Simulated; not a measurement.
# Ga2O3 (P1): further runs

One crystal, Ga2O3, is run at these levels: PBE, RPBE; tasks: relaxation of cell and atoms.

All numbers are computed with an electronic-structure code; they aren't measurements. Logs are shortened: lines on timing, memory, paths and dates and some standing lists are left out, and cuts for length are marked.

## Step 1: Starting point

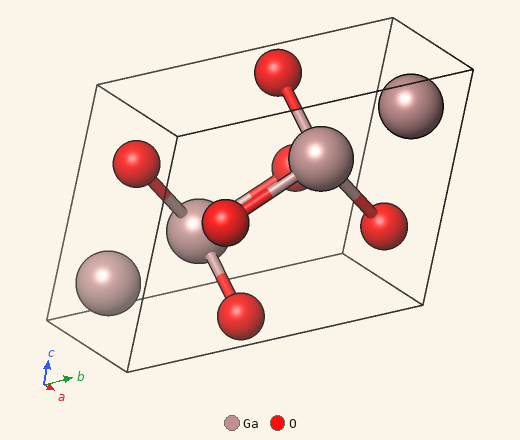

The structure, seen slightly off an axis (gallium pink, oxygen red).

## Step 2: Relaxation of cell and atoms, PBE

input.yaml

```yaml
crystal:
  lattice:
    - [2.31792125, 1.25812645, 4.47426622]
    - [-2.55099343, 1.42869694, 4.54915012]
    - [0.0311823, -3.00436059, 4.61370793]
  atoms:
    - { symbol: Ga, position: [0.35532441, 0.35765176, 0.35486328] }
    - { symbol: Ga, position: [0.14258232, 0.14427422, 0.14809317] }
    - { symbol: Ga, position: [0.64684635, 0.64193288, 0.64522376] }
    - { symbol: Ga, position: [0.85928943, 0.85230765, 0.85449679] }
    - { symbol: O, position: [0.55159001, 0.94817659, 0.25058366] }
    - { symbol: O, position: [0.2498911, 0.55249629, 0.94857095] }
    - { symbol: O, position: [0.94469321, 0.25448621, 0.54970061] }
    - { symbol: O, position: [0.44761172, 0.05485042, 0.74694518] }
    - { symbol: O, position: [0.74921867, 0.44349733, 0.05594139] }
    - { symbol: O, position: [0.05295279, 0.75032667, 0.44558121] }
hamiltonian:
  xc: pbe
  pseudopotentials: { kind: paw }
kpoints:
  mp_grid: { grid: [7, 7, 6] }
scf:
  occupations: { method: fermi_dirac, width: 0.05 }
output:
  forces: true
  stress: true
  eigenvalues: true
relax:
  f_tol: 0.01
  max_steps: 40
  cell: { stress_tol: 0.05 }
```

Potentials or basis: built-in PAW.

Launch:

```bash
$ dft run input.yaml --threads 4 --pin off --max-ram 11264MiB --backend cpu --events-out ev --progress --plain --runs-dir out
```

The log of the run:

```text
Warning: RAYON_NUM_THREADS=4 ignored (pool sized by the plan → 4); use --threads N
Engine: dft, aarch64-unknown-linux-gnu
Pseudopotentials: kind: paw
Pseudopotential: Ga, paw, valence charge 13, recommended cutoff 420 eV (normal), Ga.paw
Pseudopotential: O, paw, valence charge 6, recommended cutoff 420 eV (normal), O.paw
Functional definition: PBE
  parameter kappa = 0.804
  parameter beta = 0.06672455060314922
  exchange = pbe_x(kappa = kappa, mu = beta*pi^2/3)
  correlation = pbe_c(beta = beta)
Crystal: 10 atoms, lattice volume = 96.036 Å³
Basis set: ecut = 420 eV, 1867 PW (Γ), exchange–correlation on 72×80×80 points (8 copies of the dense FFT grid, shifted against one another)
Bands: 54, of which v1, the nominal top of the filled ones, is band 44 counted from 1 (43 counted from 0)
Symmetry: 1 space group operations
Space group: P1 (ITA 1), of the structure as read, at distance tolerance 4.6e-5 Å
k-points: 148 of 294 (time reversal used)
Non-local potential: Ga, projectors of the file, l = 0: 2, l = 1: 2, l = 2: 3, l = 3: 1
Non-local potential: O, projectors of the file, l = 0: 2, l = 1: 2, l = 2: 1
PAW form: soft (Blöchl's): semilocal exchange-correlation on the pseudo side does not see the compensation charge
PAW one-centre angular grid: Ga, 590 points (default); XC on 64 Gauss nodes
PAW one-centre angular grid: O, 110 points (default); XC on 64 Gauss nodes
Initial density: superposition of atomic densities (neutral atoms: chi_scale 0, normalization atom), corrected by the library's trained network
Initial wavefunctions: pseudopotential atomic-orbital guess
Functional: x = pbe(κ = 0.804, μ = 0.2195149727645171), c = pbe(β = 0.06672455060314922)
SCF iter   1: F=—  HF=-18539.245204 eV  |F-HF|=—  |Δ(HF+E_count)|=         —  Δρ=1.18e-3  dr2=4.72e-4  ethr=1.77e-3  ⟨swp⟩=6.0  Hψ=29281  notcnv=0  defer=63
preconditioner: auto → Resta (q_TF=auto, 2.689 Å⁻¹)  ε∞=4.8  [insulator: Δε(μ)=2.665 eV  Ē_g=18.212 eV  σ=0.050 eV  W_gap=1.00  n_scr=26 (ndim 8)  ℏωp=35.5 eV  f_vac=0.017  D(μ)=0.00/eV (n_scr^D=0)  ε∞_Penn≈4.8]
SCF iter   2: F=—  HF=-18539.245542 eV  |F-HF|=—  |Δ(HF+E_count)|=   3.39e-4  Δρ=6.30e-4  dr2=1.07e-4  ethr=5.37e-7  ⟨swp⟩=2.7  Hψ=16216  notcnv=0  defer=280
SCF iter   3: F=—  HF=-18539.245898 eV  |F-HF|=—  |Δ(HF+E_count)|=   3.56e-4  Δρ=2.89e-4  dr2=3.07e-5  ethr=1.22e-7  ⟨swp⟩=2.0  Hψ=12457  notcnv=0  defer=280
SCF iter   4: F=—  HF=-18539.245973 eV  |F-HF|=—  |Δ(HF+E_count)|=   7.48e-5  Δρ=4.80e-5  dr2=1.82e-6  ethr=3.49e-8  ⟨swp⟩=2.0  Hψ=13842  notcnv=0  defer=280
SCF iter   5: F=—  HF=-18539.245975 eV  |F-HF|=—  |Δ(HF+E_count)|=   1.88e-6  Δρ=2.30e-5  dr2=4.05e-7  ethr=2.07e-9  ⟨swp⟩=2.2  Hψ=12563  notcnv=0  defer=280
SCF iter   6: F=—  HF=-18539.245975 eV  |F-HF|=—  |Δ(HF+E_count)|=   4.16e-7  Δρ=1.15e-5  dr2=1.09e-7  ethr=1.14e-10  ⟨swp⟩=10.1  Hψ=37103  notcnv=0
SCF iter   7: F=-18539.245975 eV  HF=-18539.245975 eV  |F-HF|=2.82e-9  |Δ(HF+E_count)|=   1.09e-8  Δρ=3.50e-6  dr2=8.64e-9  ethr=1.14e-10  ⟨swp⟩=4.2  Hψ=27317  notcnv=0
SCF 1 converged in 7 iterations: F = -18539.245975 eV  dr2 = 8.64e-9
relax step   1: F+E_penalty+E_count = -18539.24597505 eV  Δ(F+E_penalty+E_count) = +0.000e0 eV  max|allowed force component| = 7.782e-1 eV/Å  Δτ_max = 0.0000 Å  P = +12.155 GPa  Ω = 96.036 Å³  (7 SCF iters, dr2 threshold 1.00e-7 eV, accepted)
Crystal: 10 atoms, lattice volume = 98.704 Å³
Basis set: ecut = 420 eV, 1913 PW (Γ), exchange–correlation on 72×80×80 points (8 copies of the dense FFT grid, shifted against one another)
Initial density: handed on by an earlier stage of this run
Initial wavefunctions: those handed on with the density
iter 1 solved again at ethr=5.20e-5 eV; its pass at ethr=3.10e-3 eV (dr2=4.57e-2 eV) is discarded
SCF iter   1: F=—  HF=-18539.678402 eV  |F-HF|=—  |Δ(HF+E_count)|=         —  Δρ=1.01e-2  dr2=4.60e-2  ethr=5.20e-5  ⟨swp⟩=2.7  Hψ=43952  notcnv=0
preconditioner: auto → Resta (q_TF=auto, 2.677 Å⁻¹)  ε∞=4.8  [insulator: Δε(μ)=2.557 eV  Ē_g=17.947 eV  σ=0.050 eV  W_gap=1.00  n_scr=26 (ndim 8)  ℏωp=35.1 eV  f_vac=0.018  D(μ)=0.00/eV (n_scr^D=0)  ε∞_Penn≈4.8]
SCF iter   2: F=—  HF=-18539.669565 eV  |F-HF|=—  |Δ(HF+E_count)|=   8.84e-3  Δρ=4.77e-3  dr2=9.46e-3  ethr=5.20e-5  ⟨swp⟩=2.4  Hψ=13487  notcnv=0
[... 87 lines left out ...]
Crystal: 10 atoms, lattice volume = 100.601 Å³
iter 1 solved again at ethr=1.65e-9 eV; its pass at ethr=3.10e-3 eV (dr2=1.45e-6 eV) is discarded
SCF iter   1: F=—  HF=-18539.814225 eV  |F-HF|=—  |Δ(HF+E_count)|=         —  Δρ=6.41e-5  dr2=1.56e-6  ethr=1.65e-9  ⟨swp⟩=2.6  Hψ=32068  notcnv=0
SCF iter   2: F=—  HF=-18539.814220 eV  |F-HF|=—  |Δ(HF+E_count)|=   4.96e-6  Δρ=3.16e-5  dr2=3.63e-7  ethr=1.65e-9  ⟨swp⟩=2.6  Hψ=14036  notcnv=0
SCF iter   3: F=—  HF=-18539.814220 eV  |F-HF|=—  |Δ(HF+E_count)|=   2.92e-8  Δρ=1.06e-5  dr2=8.66e-8  ethr=4.12e-10  ⟨swp⟩=2.0  Hψ=13566  notcnv=0
SCF iter   4: F=-18539.814220 eV  HF=-18539.814220 eV  |F-HF|=5.06e-10  |Δ(HF+E_count)|=   8.57e-9  Δρ=2.60e-6  dr2=5.90e-9  ethr=8.20e-12  ⟨swp⟩=3.2  Hψ=32529  notcnv=0
SCF 10 converged in 4 iterations: F = -18539.814220 eV  dr2 = 5.90e-9
relax step  10: F+E_penalty+E_count = -18539.81422019 eV  Δ(F+E_penalty+E_count) = +1.355e-5 eV  max|allowed force component| = 1.415e-4 eV/Å  Δτ_max = 0.0002 Å  P = -0.000 GPa  Ω = 100.601 Å³  energy of the carried Pulay correction = -1.902e-5 eV  (4 SCF iters, dr2 threshold 7.21e-9 eV, accepted)
iter 1 solved again at ethr=1.48e-8 eV; its pass at ethr=3.10e-3 eV (dr2=1.30e-5 eV) is discarded
SCF iter   1: F=—  HF=-18539.814234 eV  |F-HF|=—  |Δ(HF+E_count)|=         —  Δρ=1.57e-5  dr2=1.15e-8  ethr=1.48e-8  ⟨swp⟩=4.0  Hψ=53414  notcnv=0
SCF iter   2: F=—  HF=-18539.814231 eV  |F-HF|=—  |Δ(HF+E_count)|=   2.62e-6  Δρ=8.00e-6  dr2=3.81e-9  ethr=1.30e-11  ⟨swp⟩=2.1  Hψ=14475  notcnv=0
SCF iter   3: F=—  HF=-18539.814232 eV  |F-HF|=—  |Δ(HF+E_count)|=   5.92e-7  Δρ=8.28e-7  dr2=5.24e-10  ethr=4.33e-12  ⟨swp⟩=2.0  Hψ=11614  notcnv=0
SCF iter   4: F=-18539.814232 eV  HF=-18539.814232 eV  |F-HF|=1.62e-9  |Δ(HF+E_count)|=   1.64e-9  Δρ=4.63e-7  dr2=5.04e-11  ethr=1.00e-12  ⟨swp⟩=3.8  Hψ=33254  notcnv=0
SCF 11 converged in 4 iterations: F = -18539.814232 eV  dr2 = 5.04e-11
relax step  11: F+E_penalty+E_count = -18539.81423209 eV  Δ(F+E_penalty+E_count) = -1.190e-5 eV  max|allowed force component| = 1.295e-4 eV/Å  Δτ_max = 0.0000 Å  P = -0.000 GPa  Ω = 100.601 Å³  stress off target by 3.47e-3 GPa  SCF on the basis re-selected at this cell (its energy is not comparable with the rows above)  (4 SCF iters)
basis re-selected at this cell: Δ(F+E_penalty+E_count) = -1.190e-5 eV, ΔP = +0.000 GPa vs the last step (what re-selecting the basis moved, of the pressure what is left beyond the Pulay correction that the steps carried, after the strain that the cell walked since its last selection, with what the two solves' SCF thresholds leave and, on support functions, any second-order correction that the steps lacked; it is no measure of the basis error at this ecutwfc). This SCF's stress stands 3.47e-3 GPa from its target on what of the cell is left free (relax.cell.stress_tol is 5.00e-2 GPa) and its largest allowed force component is 1.29e-4 eV/Å (relax.f_tol is 1.00e-2 eV/Å): within both
SCF converged after 4 iterations
Free energy (F): -18539.814232 eV
Harris-Foulkes:  -18539.814232 eV  (|F-HF|=1.62e-9)
Internal energy: -18539.814232 eV  (E = F + TS)
E sigma→0 (E₀):  -18539.814232 eV
Fermi energy:    9.872900 eV
--- Per-component energies (eV) ---
  E_band       = -38.947721
  E_kinetic    = 1517.056565
  E_local      = -8663.978588  (includes V_loc(G=0)·N_el)
  E_nonlocal   = 2022.686297
  E_hartree    = 3902.392417
  E_xc         = -711.182399
  E_vxc        = -788.843624  (∫ρ·V_xc dr)
  E_paw        = -8946.011615  (= ΣΔE_a)
  E_vpaw       = -1930.667592  (= ΣTr[D̂ρ^β])
  E_aug_tail   = 0.014256  (compensation charges beyond the density's cutoff)
  E_ewald      = -7660.791166
  E_smearing   = -0.000000  (= −TS)
  E_closure    = -0.000000  (closes the sum)
  Σ components = -18539.814232   (vs F -18539.814232, Δ=0.00e0)
--- Forces (eV/Å), atoms counted from 1 ---
  atom   1  Ga    -0.00008440     0.00005372    -0.00004849
  atom   2  Ga    -0.00007266    -0.00011607     0.00002659
  atom   3  Ga     0.00004105    -0.00003763     0.00004041
  atom   4  Ga     0.00004408     0.00012948    -0.00003071
  atom   5  O     -0.00000441    -0.00003067    -0.00001085
  atom   6  O      0.00001033     0.00000542     0.00003662
  atom   7  O      0.00003400    -0.00000023    -0.00000593
  atom   8  O      0.00003299     0.00002621     0.00001378
  atom   9  O      0.00001297    -0.00002355    -0.00003978
  atom  10  O     -0.00001395    -0.00000668     0.00001844
  max |Σ_I F_I| component: 5.15e-8 eV/Å
--- Stress (GPa, compression-positive) ---
        0.000836       0.001985       0.001131
        0.001985       0.000065       0.002070
        0.001132       0.002070      -0.001509
  P = ⅓ Tr σ = -0.0002 GPa (-0.002 kbar)
--- Band table (eV; the first three rows and the last of 148) ---
  k-point 0: bands = ["-10.0748", "-8.2354", "-8.2354", "-8.2001", "-8.1850", "-8.1849", "-4.1455", "-4.1455", "-4.0661", "-4.0661", "-4.0050", "-3.9701", "-3.9320", "-3.9319", "-3.9021", "-3.9021", "-3.8590", "-3.8590", "-3.7903", "-3.7899", "-3.7899", "-3.7888", "-3.5618", "-3.5618", "-3.0062", "-3.0061", "1.5892", "2.2716", "3.5549", "3.5549", "4.5428", "4.7389", "5.1716", "5.1716", "5.4733", "7.6005", "7.6007", "8.0831", "8.0832", "8.2781", "8.2782", "8.2855", "8.3632", "8.3633", "10.9959", "14.9131", "15.1659", "17.1115", "18.4504", "18.4571", "18.4577", "19.3034", "19.4990", "19.4994"]
  k-point 1: bands = ["-9.9573", "-8.3485", "-8.2458", "-8.2401", "-8.1964", "-8.1724", "-4.1306", "-4.1301", "-4.0622", "-4.0588", "-4.0047", "-3.9731", "-3.9268", "-3.9264", "-3.9112", "-3.9055", "-3.8690", "-3.8623", "-3.8043", "-3.7935", "-3.7881", "-3.7335", "-3.5937", "-3.5584", "-3.1084", "-3.0396", "1.7460", "2.2367", "3.1574", "4.0328", "4.2233", "4.9895", "5.3499", "5.7669", "6.0432", "6.8518", "7.4964", "7.6209", "7.8436", "8.0606", "8.0750", "8.1565", "8.4228", "8.5242", "11.8668", "14.8194", "15.4749", "16.7626", "17.5402", "18.2724", "19.1266", "19.2191", "19.9459", "20.0963"]
  k-point 2: bands = ["-9.6291", "-8.6933", "-8.2754", "-8.2628", "-8.2063", "-8.1865", "-4.1064", "-4.0884", "-4.0483", "-4.0403", "-4.0022", "-3.9804", "-3.9430", "-3.9371", "-3.9123", "-3.9084", "-3.8763", "-3.8609", "-3.8260", "-3.7949", "-3.7855", "-3.6877", "-3.5833", "-3.5346", "-3.2982", "-3.1575", "2.0605", "2.5360", "2.6372", "4.0984", "4.7714", "5.4032", "5.4526", "6.1468", "6.5374", "6.6853", "6.9578", "7.0431", "7.6242", "7.6469", "7.9039", "7.9801", "8.4124", "8.5377", "13.3384", "14.7093", "15.3556", "15.9624", "17.5659", "17.9207", "19.0775", "19.7125", "19.9360", "20.2027"]
  k-point 147: bands = ["-9.2304", "-9.0234", "-8.3486", "-8.2920", "-8.2610", "-8.1579", "-4.1072", "-4.0708", "-4.0515", "-4.0078", "-3.9934", "-3.9838", "-3.9760", "-3.9650", "-3.9116", "-3.8924", "-3.8788", "-3.8680", "-3.8106", "-3.7868", "-3.7810", "-3.7684", "-3.6321", "-3.5481", "-3.3147", "-3.1422", "2.2826", "2.6110", "3.2567", "3.7584", "4.9377", "5.0198", "5.6930", "6.0973", "6.5418", "6.7183", "6.7824", "7.1172", "7.5034", "7.6333", "7.7334", "8.0263", "8.2391", "8.3974", "14.4920", "14.7034", "15.2193", "15.3734", "17.4448", "18.4198", "18.5395", "19.4268", "19.9363", "20.0613"]
--- Relaxed structure (8 steps of the walk, 8 accepted, 3 SCFs on fresh bases) ---
  F+E_penalty+E_count = -18539.81423209 eV   max|allowed force component| = 1.295e-4 eV/Å   (the final SCF, on the basis selected at the relaxed cell)
  cell:  # Å, volume = 100.6015 Å³
    - [2.5287934150570055, 1.4598936996299, 4.541117520914256]
    - [-2.5289390616960628, 1.459939270601565, 4.541108635299946]
    - [-3.125655107083514e-5, -2.9201988311533955, 4.54113529579161]
  atoms:
    - { symbol: Ga, position: [0.35584324634809744, 0.3558388173349639, 0.3558470255853616] }
    - { symbol: Ga, position: [0.14415908607001696, 0.1441578827421954, 0.14415508507126093] }
    - { symbol: Ga, position: [0.6441574296074676, 0.6441604229591222, 0.6441532847557181] }
    - { symbol: Ga, position: [0.8558412621928206, 0.8558416142146467, 0.8558452613679731] }
    - { symbol: O, position: [0.5531292038754574, 0.946873357784312, 0.24999887956732303] }
    - { symbol: O, position: [0.24999932327244712, 0.5531286167908713, 0.9468698455381797] }
    - { symbol: O, position: [0.946869682662401, 0.25000138562444224, 0.5531293923469806] }
    - { symbol: O, position: [0.4468702555265117, 0.05312720773873414, 0.7500012065626713] }
    - { symbol: O, position: [0.7500006944822639, 0.4468720565986919, 0.053129781066300175] }
    - { symbol: O, position: [0.05312982596251614, 0.7499986582120197, 0.44687023813823123] }
```

Run time: 4 min. Hardware: 4 threads of Arm Neoverse V2, shared host; peak memory 0.86 GiB.

Results:

```
Free energy                            : -18539.8142 eV
Relaxed volume                         : 10.06 Å³/atom
Relaxed cell                           : a = 5.399 Å, b = 5.399 Å, c = 5.399 Å, α = 55.86°, β = 55.86°, γ = 55.86°
Space group after relaxing (to 0.05 Å) : R-3c (No. 167)
Energy gained by relaxing              : 56.8 meV/atom
Ionic steps                            : 11
Pressure after relaxing                : 0.0 GPa
Band gap on the k mesh                 : 2.40 eV, indirect (least direct gap 2.63 eV)
```

The path:
```
step  energy change (eV)  largest force (eV/Å)  volume (Å³)
   1              0.0000                0.9756        96.04
   2             -0.4233                0.5848        98.70
   3             -0.5149                0.0190       100.49
   4             -0.5166                0.0024       100.28
   5             -0.5167                0.0011       100.27
   6             -0.5655                0.0081       100.27
   7             -0.5665                0.0031       100.58
   8             -0.5664                0.0005       100.60
   9             -0.5683                0.0005       100.60
  10             -0.5682                0.0002       100.60
  11             -0.5683                0.0001       100.60
```

Final structure:
```yaml
crystal:
  lattice:
    - [2.52879, 1.45989, 4.54112]
    - [-2.52894, 1.45994, 4.54111]
    - [-0.00003, -2.92020, 4.54114]
  atoms:
    - { symbol: Ga, position: [0.35584, 0.35584, 0.35585] }
    - { symbol: Ga, position: [0.14416, 0.14416, 0.14416] }
    - { symbol: Ga, position: [0.64416, 0.64416, 0.64415] }
    - { symbol: Ga, position: [0.85584, 0.85584, 0.85585] }
    - { symbol: O, position: [0.55313, 0.94687, 0.25000] }
    - { symbol: O, position: [0.25000, 0.55313, 0.94687] }
    - { symbol: O, position: [0.94687, 0.25000, 0.55313] }
    - { symbol: O, position: [0.44687, 0.05313, 0.75000] }
    - { symbol: O, position: [0.75000, 0.44687, 0.05313] }
    - { symbol: O, position: [0.05313, 0.75000, 0.44687] }
```

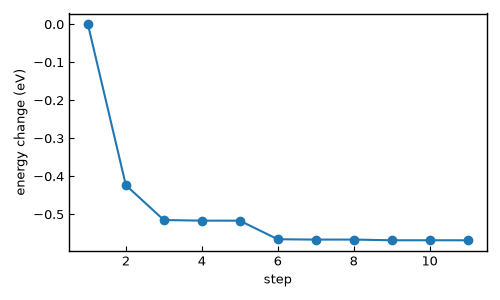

Energy along the run.

Caveat: odd divisions of the mesh miss points on the zone boundary, where band edges often lie, so the gap on the mesh can be too wide; the plane-wave basis is chosen anew once the cell has moved, so the energies of steps on either side of that aren't comparable; the pressure holds a Pulay correction of +0.8 GPa for the finite cutoff.

## Step 3: Relaxation of cell and atoms, RPBE

input.yaml: that of step 2 with these lines changed.

```diff
@@ -17,3 +17,3 @@
 hamiltonian:
-  xc: pbe
+  xc: rpbe
   pseudopotentials: { kind: paw }
```

Potentials or basis: built-in PAW.

Launch:

```bash
$ dft run input.yaml --threads 4 --pin off --max-ram 11264MiB --backend cpu --events-out ev --progress --plain --runs-dir out
```

It took 4.3 min on 4 threads of Arm Neoverse V2, shared host; peak memory 0.87 GiB.

Results (log left out):

- Free energy: -18572.2381 eV
- Relaxed volume: 10.32 Å³/atom
- Relaxed cell: a = 5.448 Å, b = 5.448 Å, c = 5.449 Å, α = 55.79°, β = 55.79°, γ = 55.79°
- Space group after relaxing (to 0.05 Å): R-3c (No. 167)
- Energy gained by relaxing: 76.3 meV/atom
- Ionic steps: 11
- Pressure after relaxing: 0.0 GPa
- Band gap on the k mesh: 2.23 eV, indirect (least direct gap 2.44 eV)

Step by step:
| step | energy change (eV) | largest force (eV/Å) | volume (Å³) |
| --- | --- | --- | --- |
| 1 | 0.0000 | 1.0034 | 96.04 |
| 2 | -0.5654 | 0.5684 | 99.93 |
| 3 | -0.6893 | 0.0414 | 103.09 |
| 4 | -0.6925 | 0.0033 | 102.72 |
| 5 | -0.6926 | 0.0007 | 102.71 |
| 6 | -0.7595 | 0.0099 | 102.71 |
| 7 | -0.7611 | 0.0030 | 103.18 |
| 8 | -0.7610 | 0.0004 | 103.21 |
| 9 | -0.7634 | 0.0005 | 103.21 |
| 10 | -0.7634 | 0.0001 | 103.21 |
| 11 | -0.7634 | 0.0001 | 103.21 |

Final structure:
```xyz
10
Lattice="2.5492 1.4717 4.5849 -2.5492 1.4717 4.5849 0.0000 -2.9436 4.5850" Properties=species:S:1:pos:R:3 pbc="T T T"
Ga    0.0000   -0.0001    4.8927
Ga    0.0000    0.0000    1.9847
Ga    0.0000   -0.0001    8.8621
Ga    0.0000   -0.0002   11.7702
O    -1.0024    1.4717    8.0236
O    -0.7734   -1.6041    8.0237
O     1.7758    0.1321    8.0237
O     1.0024   -1.4719    5.7312
O     0.7734    1.6039    5.7312
O    -1.7758   -0.1323    5.7312
```

Levels at points of the mesh, in eV from the valence-band top:
```
            k point  band 40  band 41  band 42  band 43  band 44  band 45  band 46  band 47  band 48  band 49
 (0.00, 0.00, 0.00)    -0.31    -0.31    -0.30    -0.21    -0.21     2.23     6.18     6.52     8.40     9.66
(0.00, 0.00, -0.50)    -1.13    -0.88    -0.88    -0.14    -0.14     5.84     5.84     6.26     6.26     9.62
```

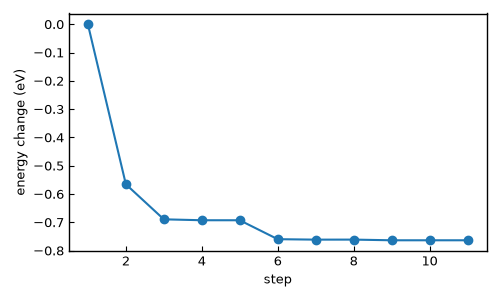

Energy along the run.

Caveat: odd divisions of the mesh miss points on the zone boundary, where band edges often lie, so the gap on the mesh can be too wide; the plane-wave basis is chosen anew once the cell has moved, so the energies of steps on either side of that aren't comparable; the pressure holds a Pulay correction of +0.7 GPa for the finite cutoff; the PAW data sets come from PBE, with cores solved anew for the run's functional, which leaves a small shift of forces and pressure. RPBE and its kin give volumes clearly too large for solids.
